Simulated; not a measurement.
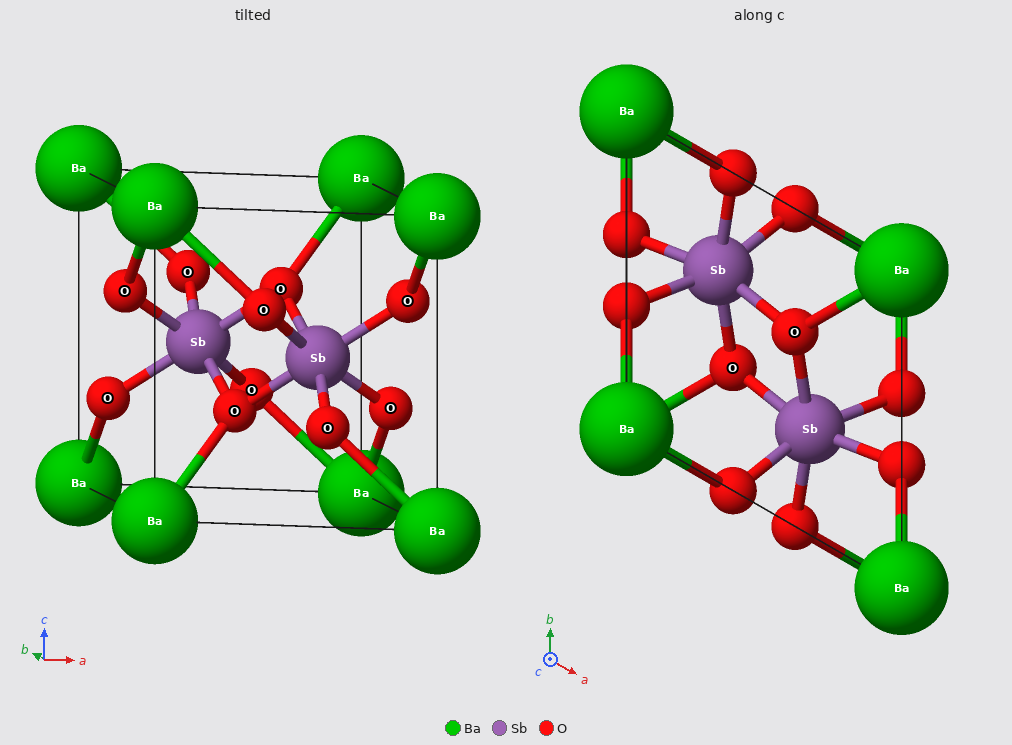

Ball-and-stick drawing of the structure, looking slightly off an axis and along the c axis. Atoms at the boundary of the conventional unit cell (the box) are drawn once for each face, edge or corner they touch. Cell: a = 5.26 Å, b = 5.26 Å, c = 5.71 Å, α = 90.00°, β = 90.00°, γ = 120.00°.

About the cell: it is a measured structure from the Crystallography Open Database, scaled to 97.3 % of the listed volume, and it is unrelaxed. The program was used for an electronic-structure calculation on it.

Caption:

The material is BaSb2O6. It belongs to space group P-31m (No. 162) and has a primitive hexagonal lattice. It has 9 atoms to the cell (1 Ba, 2 Sb, 6 O). Ba bonds to six O in a distorted octahedral arrangement at about 2.7 Å. The neighbours of Sb are six O in a distorted octahedral arrangement at about 1.9 Å. About every O there are two Sb and one Ba (about 1.9 Å to Sb, 2.7 Å to Ba). Some metal-metal contacts may not be counted. With all bonds counted the structure is a three-dimensional framework. Leaving out the bonds to Ba, what remains is SbO3 layers parallel to (001).

Theory: DFT, PAW plane waves, r2SCAN. Numerical settings: a kinetic-energy cutoff of 500 eV, k-points about 0.23 Å⁻¹ apart, Gaussian smearing of 0.015 eV, no spin polarisation.

What is the band gap, if any?

An insulator at this level, with a gap of 4.23 eV on the k-mesh.

List the Bader charges.

Ba +1.71 e; Sb +3.16 e; O -1.34 e.

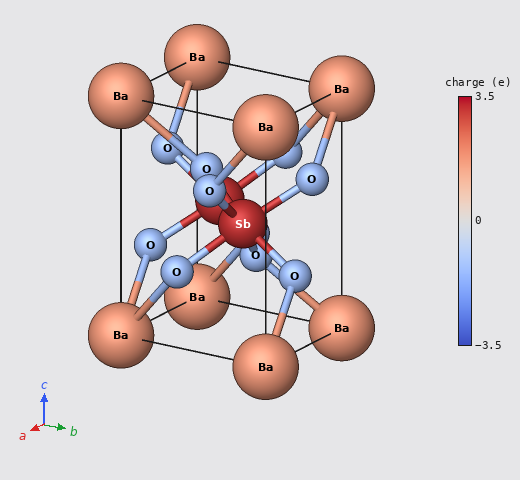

The atoms coloured by those charges. The run's cell of 9 atoms is drawn, so axes and origin can differ from the first picture.

Does this geometry sit at a stationary point of the energy?

No. The largest force is 2.14 eV/Å, on O. The pressure is 12.1 GPa, so the cell would expand.

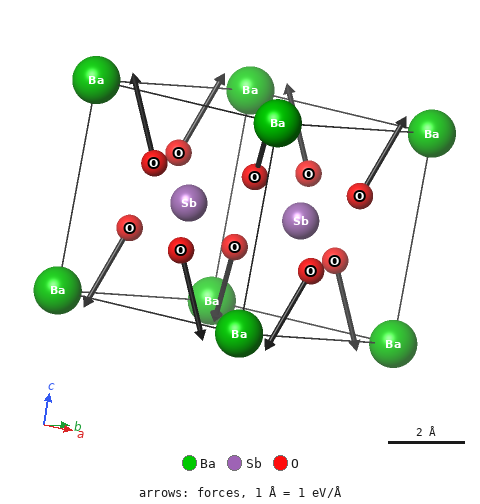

The forces as arrows. The run's cell of 9 atoms is drawn, so axes and origin can differ from the first picture.

Run time: the run behind this (9 atoms in its input) took 2.8 min of wall time on one thread (processor not recorded). The program was a development build.
